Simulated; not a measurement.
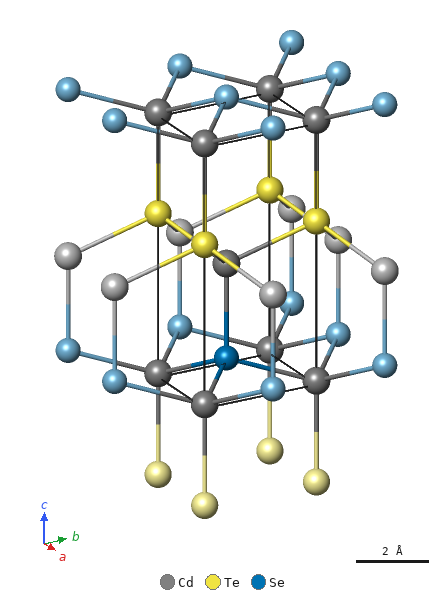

The structure above is drawn in ball-and-stick style and viewed slightly off an axis. The outline marks the conventional unit cell. Periodic images bonded to atoms of the box are shown as well, in fainter colours.

Cd₂TeSe, space group P3m1 (No. 156), a = 4.567 Å, b = 4.567 Å, c = 7.470 Å, α = 90.00°, β = 90.00°, γ = 120.00°. The cell started as a structure listed in the Materials Project. The cell was then strained or its atoms displaced on purpose. The program was used for an electronic-structure calculation on it.

This one geometry was computed with an electronic-structure code (DFT, plane waves, PAW) at three levels of theory: r2SCAN, HSE06 and PBE. It was relaxed with r2SCAN and then strained.

Question: How does the band gap change with the level of theory?

Answer: PBE: a gap of 0.13 eV, direct; r2SCAN: a gap of 0.58 eV, direct; HSE06: a gap of 0.94 eV, direct.

Question: Collect the results in a table.

Answer:
| level | cutoff (eV) | k-mesh of the run's cell | gap (eV) | pressure (GPa) |
| --- | --- | --- | --- | --- |
| r2SCAN | 500 | 6×6×4 | 0.58 | -2.1 |
| HSE06 | 420 | 6×6×2 | 0.94 | -2.0 |
| PBE | 420 | 6×6×4 | 0.13 | -0.9 |

Gaps are taken on the k-mesh, the band path or extra points of each run.

Wall time of the runs with 4 atoms in the input: PBE single point, 7.1 s; r2SCAN single point, 15 s; HSE06 single point, 2.8 min. They ran on 4 threads of Arm Neoverse N1. The times give a sense of scale, and aren't a controlled comparison. The hosts were shared, and the program was a development build.
